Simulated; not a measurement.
**TaAl₃: densities and their changes**

Space group I4/mmm.

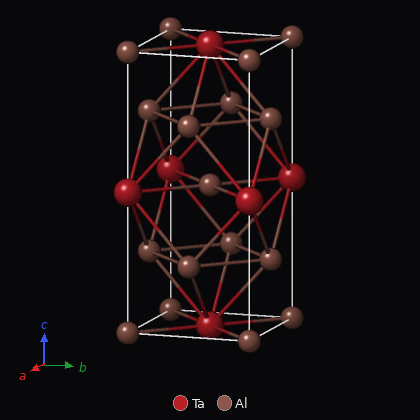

The conventional cell.

```cif
data_structure
_symmetry_space_group_name_H-M 'P 1'
_symmetry_Int_Tables_number 1
_cell_length_a 3.8412
_cell_length_b 3.8412
_cell_length_c 8.5402
_cell_angle_alpha 90.000
_cell_angle_beta 90.000
_cell_angle_gamma 90.000
_cell_volume 126.01
loop_
_atom_site_label
_atom_site_type_symbol
_atom_site_fract_x
_atom_site_fract_y
_atom_site_fract_z
_atom_site_occupancy
Ta1 Ta 0.50000 0.50000 0.00000 1
Ta2 Ta 0.00000 0.00000 0.50000 1
Al1 Al 0.00000 0.00000 0.00000 1
Al2 Al 0.50000 0.50000 0.50000 1
Al3 Al 0.00000 0.50000 0.25000 1
Al4 Al 0.50000 0.00000 0.75000 1
Al5 Al 0.50000 0.00000 0.25000 1
Al6 Al 0.00000 0.50000 0.75000 1
```

All numbers below come from DFT PBE, scalar-relativistic, plane waves, PAW.

Core electrons are frozen (PAW), so the maps are meaningful between the atoms, not at the nuclei.

### 1. Bonding charge

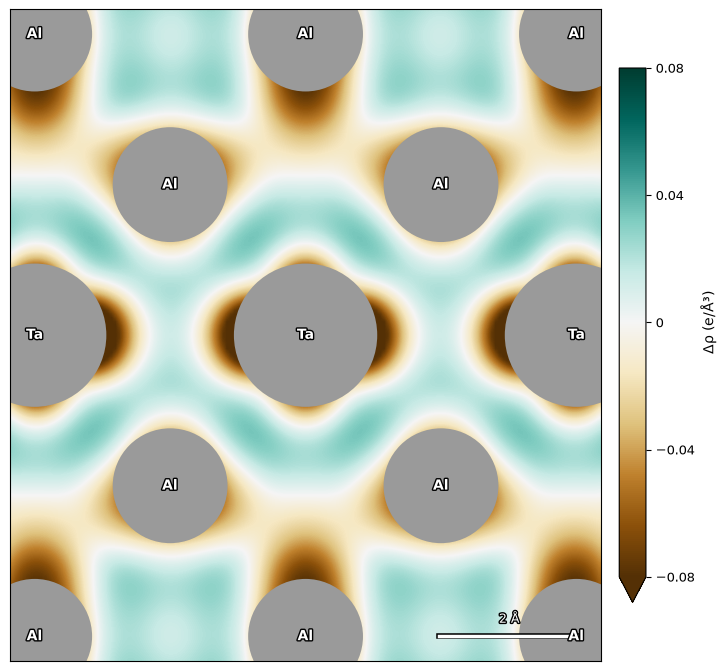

Deformation density (self-consistent density less superposed neutral spherical atoms): a map on the (010) plane of the conventional cell, with grey discs over the atomic cores. Cores are masked to 1.0 Å (Ta) and 0.8 Å (Al).

Question: Where does charge go when the atoms form this crystal?

Answer: Al–Ta (2.72 Å): Δρ is +0.03 e/Å³ at the midpoint (this contact isn't in the plane drawn).
Al–Al (2.72 Å): Δρ is +0.018 e/Å³ at the midpoint (this contact isn't in the plane drawn).
Over the whole cell, outside the masked cores, the largest gain, 0.05 e/Å³, lies 1.6 Å from an aluminium nucleus and 1.7 Å from a tantalum one, and the largest loss lies at the edge of the masked core of Ta.
The rearranged charge, half the integral of |Δρ|, is about 0.19 e an atom.

### 2. States by energy

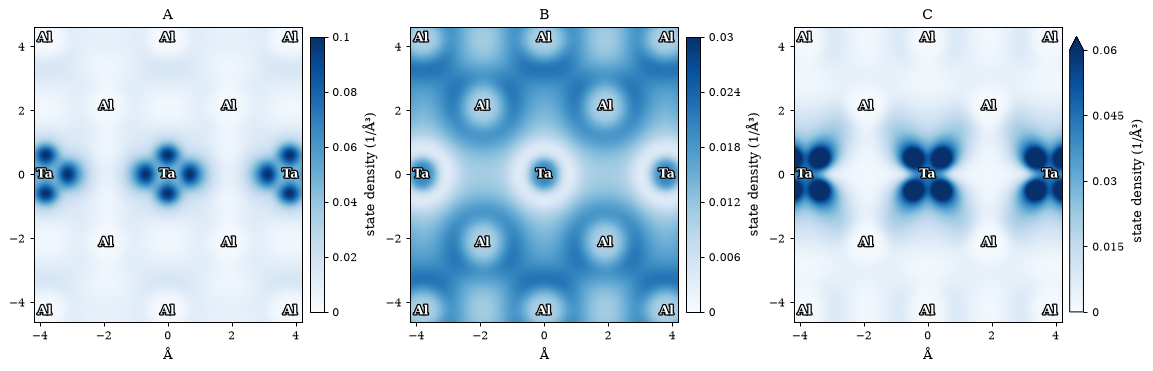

TaAl₃: densities of the states in three energy windows, on the (100) plane of the conventional cell.

Question: The windows, about the Fermi level, are −10.9 to −7.3 eV, −1.2 to 0.0 eV and 0.0 to +1.2 eV. Which panel shows which?

Answer: Panel A: 0.0 to +1.2 eV, the empty states just over the Fermi level, mainly Ta 5d (50 %), Al 3p (30 %) and Al 3s (10 %).
Panel B: −10.9 to −7.3 eV, the lower third of the occupied valence band, mainly Al 3p (45 %), Al 3s (40 %) and Ta 6s (10 %).
Panel C: −1.2 to 0.0 eV, the filled states just under the Fermi level, mainly Ta 5d (70 %) and Al 3p (25 %).
The characters are Löwdin shares on a minimal set of atomic orbitals. At the bottom of an sp band the diffuse p orbitals of such a set take a share of s-like charge between the atoms, so the p share there is overstated.

### 3. Change of volume

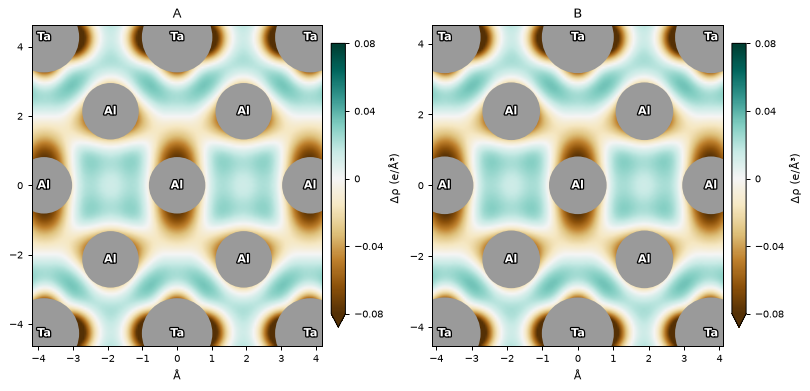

TaAl₃: deformation density on the (010) plane of the conventional cell at two volumes, with the same fractional coordinates and one colour scale. Grey discs cover the cores. Panel B has 94 % of the volume of panel A.

Question: What changes between the database cell and the scaled one?

Answer: The pressure is 2 GPa in A and 11 GPa in B. The rearranged charge is 0.19 e an atom in A and 0.19 e in B.

### 4. Putting it together

The two pressures give a mean stiffness −ΔP/Δln V of about 157 GPa over this range, with the atoms held at their fractional positions.

Run times: 110 s (base cell), 13 s (state densities) and 2.4 min (scaled cell), on 1 thread of Arm Neoverse N1 (shared host).
